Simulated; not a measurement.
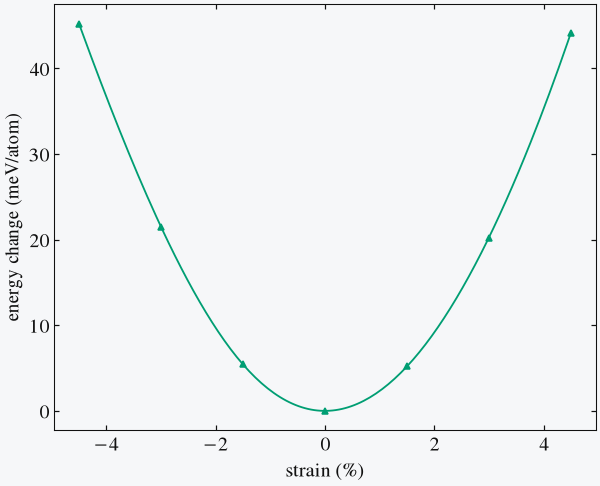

Plotted: energy change against strain for BaTiO₃, space group P4mm (No. 99).

Starting cell:
```yaml
crystal:
  lattice:
    - [3.95549, 0.00000, 0.00000]
    - [0.00000, 3.95549, 0.00000]
    - [0.00000, 0.00000, 4.04404]
  atoms:
    - { symbol: Ba, position: [0.50000, 0.50000, 0.58252] }
    - { symbol: Ti, position: [0.00000, 0.00000, 0.09773] }
    - { symbol: O, position: [0.00000, 0.50000, 0.06348] }
    - { symbol: O, position: [0.50000, 0.00000, 0.06348] }
    - { symbol: O, position: [0.00000, 0.00000, 0.55279] }
```

Calculation: energy, stress and cell of a relaxed crystal along a series of strains, atoms and what the cell freedom names relaxed within the symmetry; plane waves with PAW datasets, Γ-centred k mesh; energies extrapolated to zero smearing. Level: PBEsol, no spin polarisation.

wave cutoff 420 eV; k mesh 8×8×8; occupations Gaussian; smearing width 0.02 eV; strain kind biaxial in the ab plane; cell freedom length and tilt of c free.

From this curve and the settings, what does the calculation give for the band gap, volume change and c/a at the same points?

The band gap stays open and runs from 1.953 eV at strain −4.5 % to 1.582 eV at 4.5 %. The volume change goes from 2.12 % at strain −4.5 % to 4.61 % at 4.5 %, not monotonically, with a low of −0.81 % at −1.5 %. The c/a falls from 1.1987 at strain −4.5 % to 0.9372 at 4.5 %.

```tsv
strain (%)	band gap (eV)	volume change (%)	c/a
-4.5	1.953	2.12	1.1987
-3.0	1.914	-0.65	1.1129
-1.5	1.882	-0.81	1.0612
0.0	1.849	0.00	1.0224
1.5	1.814	1.26	0.9901
3.0	1.714	2.83	0.9621
4.5	1.582	4.61	0.9372
```

Wall times with 5 atoms in the input: PBEsol single point, 5.8 s on one thread of Intel Xeon 6975P-C (Granite Rapids); PBEsol cell relaxation (6 runs), 2.7 to 4.6 min each on one thread of Intel Xeon Platinum 8259CL (Skylake/Cascade Lake). Launch command: `dft run input.yaml --threads 1 --pin off --max-ram 2560MiB --backend cpu --events-out ev --progress --plain --runs-dir out`. Each time covers all that its run computed. The hosts were shared, so the times are rough. The program was a development build.
